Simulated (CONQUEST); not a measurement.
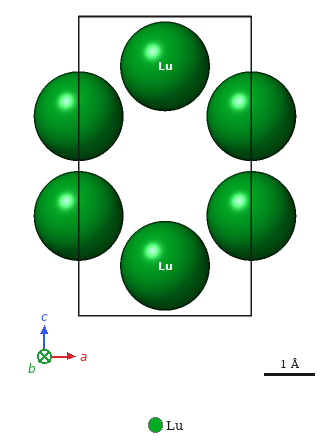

Fig. 1: The input geometry (spheres-only view of the cell of the calculation, along the b axis).

**Lu: geometry relaxation (part 1 of 4)**

System: Lu (P6₃/mmc, 4 atoms in the cell).
Method: Kohn-Sham DFT of a periodic cell, PBE, PseudoDojo NC PBE, no spin polarisation (CONQUEST 1.3).

The structure derives from an entry of the Crystallography Open Database.

What the program printed
```
Simulation cell dimensions:     6.6199 a0 x    10.4897 a0 x    11.4660 a0

      Atomic coordinates (a0)
         Atom         X         Y         Z  Species
            1    0.0000    7.8673    3.8220        1
            2    3.3099    7.8673    9.5550        1
            3    0.0000    2.6224    7.6440        1
            4    3.3099    2.6224    1.9110        1

         Monkhorst-Pack mesh:   4 x   3 x   3 gamma-centred
        This calculation includes non-local pseudopotentials,
         with a maximum core radius of      9.02684318

    Job title: Lu
    Job to be run: SQNM atomic relaxation

    Ground state search:
      Support functions represented with PAO basis
      Multi-site SFs used with local filter diagonalisation
      Non-spin-polarised electrons
      Solving for the K matrix using diagonalisation
      Using Fermi-Dirac smearing

    Integration grid size:     32 x   48 x   48

    Integration grid spacing:  0.207 a0 x 0.219 a0 x 0.239 a0

    Number of species:  1
    --------------------------------------------------------
    |   #  mass (au)  Charge (e)  SF Rad (a0)  NSF  Label  |
    --------------------------------------------------------
    |   1    174.970      11.000       19.027   10  Lu     |
    --------------------------------------------------------

          PAOs are contracted to multi-site support functions
          SCF tolerance:                 0.00000100
          SCF iterations:               100

    The functional used will be GGA PBE96

           radial cut-off to be used is taken to be max PAO cut-off radius for this species:    9.026843

           greatest ang. mom. for making density from PAOs:  2
    Minimum blocs/proc is     1152. Maximum blocs/proc is     1152
    set_atom_dens: In set_atomic_density, electrons :      44.000000000000
 matrix_size & matrix_size_padH =           40          40
    Init_SFcoeff: Time for making initial multi-site SF coeffficients:         121.02161000 ms

    Screened ion int: energy:    -123.805459795128 Ha

    sqnm: starting SQNM atomic relaxation
    sqnm: Tolerance:   0.0010 Ha/a0 Maximum steps:   30
      PulayMixSC: Starting Pulay mixing, A_up =  0.500 A_dn =  0.500
      PulayMixSC: Spin non-polarised calculation.
          Harris-Foulkes Energy            :      -187.030810074575811 Ha
          Free Energy (E-TS)               :      -187.033645014816727 Ha
      PulayMixSC: Pulay iteration     1 residual:              0.12310E-02
          Harris-Foulkes Energy            :      -187.021052818245323 Ha
          Free Energy (E-TS)               :      -187.023989451077739 Ha
      PulayMixSC: Pulay iteration     2 residual:              0.51641E-03
          Harris-Foulkes Energy            :      -187.019524031296100 Ha
          Free Energy (E-TS)               :      -187.022508915938090 Ha
      PulayMixSC: Pulay iteration     3 residual:              0.11003E-03
          Harris-Foulkes Energy            :      -187.019536201140568 Ha
          Free Energy (E-TS)               :      -187.022517359159622 Ha
      PulayMixSC: Pulay iteration     4 residual:              0.33544E-05
          Harris-Foulkes Energy            :      -187.019535452976413 Ha
          Free Energy (E-TS)               :      -187.022516920137633 Ha
      PulayMixSC: Pulay iteration     5 residual:              0.80320E-06
      PulayMixSC: Reached SCF tolerance of  0.80320E-06 after      5 iterations
      | Number of electrons      =        44.000168
      | GS Energy as E-(1/2)TS   =      -187.021026186557009 Ha
      | Free Energy as E-TS      =      -187.022516920137633 Ha
      |* Harris-Foulkes energy   =      -187.019535452976413 Ha
      |* DFT total energy        =      -187.019535448582701 Ha

      force: Forces on atoms (Ha/a0)
      force:  Atom   X              Y              Z
      force:     1  -0.0000000000  -0.0000000000  -0.0018573047
      force:     2   0.0000000000  -0.0000000000  -0.0018573047
      force:     3  -0.0000000000   0.0000000000   0.0018573047
      force:     4  -0.0000000000   0.0000000000   0.0018573047

      force: Maximum force :        0.00185730(Ha/a0) on atom         2 in z direction
      force: Force Residual:        0.00185730 Ha/a0
      force: Total stress:          4.38028471     0.00000000     0.00000000 GPa
                             0.00000000    -0.10676188     0.00000000
                             0.00000000     0.00000000    -1.32525359
      force: Average pressure:     -0.98275641 GPa

      get_E_and_F: Change in energy during last step of electronic optimisation:  0.74816E-06

    GeomOpt - Iter:    0 MaxF:   0.00185730 Ha/a0 E:    -187.01953545 Ha dE:     0.00000000 Ha

      back_lm: Initial energy is      -187.019535 Ha
      PulayMixSC: Starting Pulay mixing, A_up =  0.500 A_dn =  0.500
      PulayMixSC: Spin non-polarised calculation.
          Harris-Foulkes Energy            :      -187.019559425510124 Ha
          Free Energy (E-TS)               :      -187.022531519605593 Ha
      PulayMixSC: Pulay iteration     1 residual:              0.16004E-05
          Harris-Foulkes Energy            :      -187.019559448545976 Ha
          Free Energy (E-TS)               :      -187.022531434656116 Ha
      PulayMixSC: Pulay iteration     2 residual:              0.74741E-06
      PulayMixSC: Reached SCF tolerance of  0.74741E-06 after      2 iterations
      | Number of electrons      =        44.000083
      | GS Energy as E-(1/2)TS   =      -187.021045441601046 Ha
      | Free Energy as E-TS      =      -187.022531434656116 Ha
      |* Harris-Foulkes energy   =      -187.019559448545976 Ha
      |* DFT total energy        =      -187.019559447803260 Ha
      get_E_and_F: Change in energy during last step of electronic optimisation: -0.23036E-07

      force: Forces on atoms (Ha/a0)
      force:  Atom   X              Y              Z
      force:     1   0.0000000000   0.0000000000  -0.0017903201
      force:     2  -0.0000000000   0.0000000000  -0.0017903201
      force:     3   0.0000000000  -0.0000000000   0.0017903201
      force:     4   0.0000000000  -0.0000000000   0.0017903201

      force: Maximum force :        0.00179032(Ha/a0) on atom         2 in z direction
      force: Force Residual:        0.00179032 Ha/a0
      force: Total stress:          4.38560774     0.00000000     0.00000000 GPa
                             0.00000000    -0.10575267     0.00000000
                             0.00000000     0.00000000    -1.29501866
      force: Average pressure:     -0.99494547 GPa

      back_lm: Exit after    1 iterations with energy      -187.019559 Ha

      Simulation cell dimensions:     6.6199 a0 x    10.4897 a0 x    11.4660 a0

      Atomic coordinates (a0)
         Atom         X         Y         Z  Species
            1   -0.0000    7.8673    3.8201        1
            2    3.3099    7.8673    9.5531        1
            3   -0.0000    2.6224    7.6459        1
            4    3.3099    2.6224    1.9129        1
    sqnm: search direction has magnitude          0.00128898

    GeomOpt - Iter:    1 MaxF:   0.00179032 Ha/a0 E:    -187.01955945 Ha dE:    -0.00002400 Ha

    Force Residual:              0.00179032 Ha/a0
    Maximum force:               0.00179032 Ha/a0
    Force tolerance:             0.00100000 Ha/a0
    Energy change:              -0.00002400 Ha
      single_step: initial energy is      -187.019559 Ha
      PulayMixSC: Starting Pulay mixing, A_up =  0.500 A_dn =  0.500
      PulayMixSC: Spin non-polarised calculation.
          Harris-Foulkes Energy            :      -187.019575382982623 Ha
          Free Energy (E-TS)               :      -187.022540671887526 Ha
      PulayMixSC: Pulay iteration     1 residual:              0.10808E-05
          Harris-Foulkes Energy            :      -187.019575471229672 Ha
          Free Energy (E-TS)               :      -187.022540710801735 Ha
      PulayMixSC: Pulay iteration     2 residual:              0.50600E-06
      PulayMixSC: Reached SCF tolerance of  0.50600E-06 after      2 iterations
      | Number of electrons      =        44.000083
      | GS Energy as E-(1/2)TS   =      -187.021058091015703 Ha
      | Free Energy as E-TS      =      -187.022540710801735 Ha
      |* Harris-Foulkes energy   =      -187.019575471229672 Ha
      |* DFT total energy        =      -187.019575470979646 Ha
      get_E_and_F: Change in energy during last step of electronic optimisation: -0.88247E-07

      force: Forces on atoms (Ha/a0)
      force:  Atom   X              Y              Z
      force:     1  -0.0000000000  -0.0000000000  -0.0017050903
      force:     2   0.0000000000  -0.0000000000  -0.0017050903
      force:     3  -0.0000000000   0.0000000000   0.0017050903
      force:     4   0.0000000000   0.0000000000   0.0017050903

      force: Maximum force :        0.00170509(Ha/a0) on atom         2 in z direction
      force: Force Residual:        0.00170509 Ha/a0
      force: Total stress:          4.37925144    -0.00000000     0.00000000 GPa
                             0.00000000    -0.09522519     0.00000000
                             0.00000000     0.00000000    -1.26821368
      force: Average pressure:     -1.00527086 GPa

      Simulation cell dimensions:     6.6199 a0 x    10.4897 a0 x    11.4660 a0

      Atomic coordinates (a0)
         Atom         X         Y         Z  Species
            1    0.0000    7.8673    3.8189        1
            2    3.3099    7.8673    9.5519        1
            3    0.0000    2.6224    7.6471        1
            4    3.3099    2.6224    1.9141        1
    sqnm: search direction has magnitude          0.00123686

    GeomOpt - Iter:    2 MaxF:   0.00170509 Ha/a0 E:    -187.01957547 Ha dE:    -0.00001602 Ha

    Force Residual:              0.00170509 Ha/a0
    Maximum force:               0.00170509 Ha/a0
    Force tolerance:             0.00100000 Ha/a0
    Energy change:              -0.00001602 Ha
      single_step: initial energy is      -187.019575 Ha
      PulayMixSC: Starting Pulay mixing, A_up =  0.500 A_dn =  0.500
      PulayMixSC: Spin non-polarised calculation.
          Harris-Foulkes Energy            :      -187.019590429600385 Ha
          Free Energy (E-TS)               :      -187.022549329347555 Ha
      PulayMixSC: Pulay iteration     1 residual:              0.10457E-05
          Harris-Foulkes Energy            :      -187.019590452894505 Ha
          Free Energy (E-TS)               :      -187.022549298960143 Ha
      PulayMixSC: Pulay iteration     2 residual:              0.48629E-06
      PulayMixSC: Reached SCF tolerance of  0.48629E-06 after      2 iterations
      | Number of electrons      =        44.000084
      | GS Energy as E-(1/2)TS   =      -187.021069875927338 Ha
      | Free Energy as E-TS      =      -187.022549298960143 Ha
      |* Harris-Foulkes energy   =      -187.019590452894505 Ha
      |* DFT total energy        =      -187.019590452637317 Ha
      get_E_and_F: Change in energy during last step of electronic optimisation: -0.23294E-07

      force: Forces on atoms (Ha/a0)
      force:  Atom   X              Y              Z
      force:     1   0.0000000000   0.0000000000  -0.0016136951
      force:     2  -0.0000000000   0.0000000000  -0.0016136949
      force:     3   0.0000000000  -0.0000000000   0.0016136944
      force:     4  -0.0000000000  -0.0000000000   0.0016136949

      force: Maximum force :        0.00161370(Ha/a0) on atom         1 in z direction
      force: Force Residual:        0.00161369 Ha/a0
      force: Total stress:          4.37016837     0.00000000     0.00000000 GPa
                             0.00000000    -0.09970769     0.00000000
                             0.00000000     0.00000000    -1.25671868
      force: Average pressure:     -1.00458067 GPa

      Simulation cell dimensions:     6.6199 a0 x    10.4897 a0 x    11.4660 a0

      Atomic coordinates (a0)
         Atom         X         Y         Z  Species
            1   -0.0000    7.8673    3.8176        1
            2    3.3099    7.8673    9.5506        1
            3   -0.0000    2.6224    7.6484        1
            4    3.3099    2.6224    1.9154        1
    sqnm: search direction has magnitude          0.00117502

    GeomOpt - Iter:    3 MaxF:   0.00161370 Ha/a0 E:    -187.01959045 Ha dE:    -0.00001498 Ha

    Force Residual:              0.00161369 Ha/a0
    Maximum force:               0.00161370 Ha/a0
    Force tolerance:             0.00100000 Ha/a0
    Energy change:              -0.00001498 Ha
      single_step: initial energy is      -187.019590 Ha
      PulayMixSC: Starting Pulay mixing, A_up =  0.500 A_dn =  0.500
      PulayMixSC: Spin non-polarised calculation.
          Harris-Foulkes Energy            :      -187.019603435508458 Ha
          Free Energy (E-TS)               :      -187.022556296489086 Ha
      PulayMixSC: Pulay iteration     1 residual:              0.99060E-06
      PulayMixSC: reached SCF residual of  0.99060E-06 after      1 iterations
      | Number of electrons      =        44.000000
      | GS Energy as E-(1/2)TS   =      -187.021079865998786 Ha
      | Free Energy as E-TS      =      -187.022556296489086 Ha
      |* Harris-Foulkes energy   =      -187.019603435508458 Ha
      |* DFT total energy        =      -187.019603432928449 Ha
      get_E_and_F: Change in energy during last step of electronic optimisation: -0.12983E-04

WARNING: Electronic structure dE is similar to atom movement dE; increase tolerance     -0.000012982614     -0.000012982614

      force: Forces on atoms (Ha/a0)
      force:  Atom   X              Y              Z
      force:     1  -0.0000000000  -0.0000000000  -0.0015885239
      force:     2   0.0000000000  -0.0000000000  -0.0015885262
      force:     3  -0.0000000000   0.0000000000   0.0015885290
      force:     4   0.0000000000   0.0000000000   0.0015885257

      force: Maximum force :        0.00158853(Ha/a0) on atom         3 in z direction
      force: Force Residual:        0.00158853 Ha/a0
      force: Total stress:          4.35009717     0.00000000     0.00000000 GPa
                             0.00000000    -0.09790735    -0.00000000
                             0.00000000    -0.00000000    -1.23521587
      force: Average pressure:     -1.00565798 GPa

      Simulation cell dimensions:     6.6199 a0 x    10.4897 a0 x    11.4660 a0

      Atomic coordinates (a0)
         Atom         X         Y         Z  Species
            1    0.0000    7.8673    3.8164        1
            2    3.3099    7.8673    9.5494        1
            3    0.0000    2.6224    7.6496        1
            4    3.3099    2.6224    1.9166        1
    sqnm: search direction has magnitude          0.00115132

    GeomOpt - Iter:    4 MaxF:   0.00158853 Ha/a0 E:    -187.01960344 Ha dE:    -0.00001298 Ha

    Force Residual:              0.00158853 Ha/a0
    Maximum force:               0.00158853 Ha/a0
    Force tolerance:             0.00100000 Ha/a0
    Energy change:              -0.00001298 Ha
      single_step: initial energy is      -187.019603 Ha
      PulayMixSC: Starting Pulay mixing, A_up =  0.500 A_dn =  0.500
      PulayMixSC: Spin non-polarised calculation.
          Harris-Foulkes Energy            :      -187.019616631395877 Ha
          Free Energy (E-TS)               :      -187.022563607162709 Ha
      PulayMixSC: Pulay iteration     1 residual:              0.91906E-06
      PulayMixSC: reached SCF residual of  0.91906E-06 after      1 iterations
      | Number of electrons      =        44.000000
      | GS Energy as E-(1/2)TS   =      -187.021090119279307 Ha
      | Free Energy as E-TS      =      -187.022563607162709 Ha
      |* Harris-Foulkes energy   =      -187.019616631395877 Ha
      |* DFT total energy        =      -187.019616629883330 Ha
      get_E_and_F: Change in energy during last step of electronic optimisation: -0.13196E-04

WARNING: Electronic structure dE is similar to atom movement dE; increase tolerance     -0.000013195887     -0.000013195887

      force: Forces on atoms (Ha/a0)
      force:  Atom   X              Y              Z
      force:     1   0.0000000003   0.0000000002  -0.0014963358
      force:     2  -0.0000000002   0.0000000004  -0.0014963159
      force:     3   0.0000000002  -0.0000000002   0.0014962990
      force:     4  -0.0000000000  -0.0000000003   0.0014963233

      force: Maximum force :        0.00149634(Ha/a0) on atom         1 in z direction
      force: Force Residual:        0.00149632 Ha/a0
      force: Total stress:          4.35619145     0.00000000    -0.00000000 GPa
                             0.00000000    -0.08650826     0.00000000
                            -0.00000000     0.00000000    -1.20208280
      force: Average pressure:     -1.02253347 GPa

      Simulation cell dimensions:     6.6199 a0 x    10.4897 a0 x    11.4660 a0

      Atomic coordinates (a0)
         Atom         X         Y         Z  Species
            1   -0.0000    7.8673    3.8153        1
            2    3.3099    7.8673    9.5483        1
            3   -0.0000    2.6224    7.6507        1
            4    3.3099    2.6224    1.9177        1
    sqnm: search direction has magnitude          0.00108782

    GeomOpt - Iter:    5 MaxF:   0.00149634 Ha/a0 E:    -187.01961663 Ha dE:    -0.00001320 Ha

    Force Residual:              0.00149632 Ha/a0
    Maximum force:               0.00149634 Ha/a0
    Force tolerance:             0.00100000 Ha/a0
    Energy change:              -0.00001320 Ha
      single_step: initial energy is      -187.019617 Ha
      PulayMixSC: Starting Pulay mixing, A_up =  0.500 A_dn =  0.500
      PulayMixSC: Spin non-polarised calculation.
          Harris-Foulkes Energy            :      -187.019628996021595 Ha
          Free Energy (E-TS)               :      -187.022570458086335 Ha
      PulayMixSC: Pulay iteration     1 residual:              0.88545E-06
      PulayMixSC: reached SCF residual of  0.88545E-06 after      1 iterations
      | Number of electrons      =        44.000000
      | GS Energy as E-(1/2)TS   =      -187.021099727053979 Ha
      | Free Energy as E-TS      =      -187.022570458086335 Ha
      |* Harris-Foulkes energy   =      -187.019628996021595 Ha
      |* DFT total energy        =      -187.019628993388352 Ha
      get_E_and_F: Change in energy during last step of electronic optimisation: -0.12365E-04

WARNING: Electronic structure dE is similar to atom movement dE; increase tolerance     -0.000012364626     -0.000012364626

      force: Forces on atoms (Ha/a0)
      force:  Atom   X              Y              Z
      force:     1  -0.0000000033  -0.0000000023  -0.0014413567
      force:     2   0.0000000019  -0.0000000047  -0.0014415224
      force:     3  -0.0000000019   0.0000000025   0.0014416290
      force:     4   0.0000000002   0.0000000039   0.0014414433

      force: Maximum force :        0.00144163(Ha/a0) on atom         3 in z direction
      force: Force Residual:        0.00144149 Ha/a0
      force: Total stress:          4.34457961     0.00000002     0.00000000 GPa
                             0.00000005    -0.12153887    -0.00000000
                             0.00000000    -0.00000000    -1.25531869
      force: Average pressure:     -0.98924068 GPa

      Simulation cell dimensions:     6.6199 a0 x    10.4897 a0 x    11.4660 a0

      Atomic coordinates (a0)
         Atom         X         Y         Z  Species
            1    0.0000    7.8673    3.8142        1
            2    3.3099    7.8673    9.5472        1
            3    0.0000    2.6224    7.6518        1
            4    3.3099    2.6224    1.9188        1
    sqnm: search direction has magnitude          0.00104946

    GeomOpt - Iter:    6 MaxF:   0.00144163 Ha/a0 E:    -187.01962900 Ha dE:    -0.00001236 Ha
```

Time and hardware: the PBE relaxation behind this needed 8.1 min (wall time) on one thread of Intel Xeon Platinum 8488C (Sapphire Rapids). Launch command: `Conquest`. The host was shared with other jobs, which can slow a run.
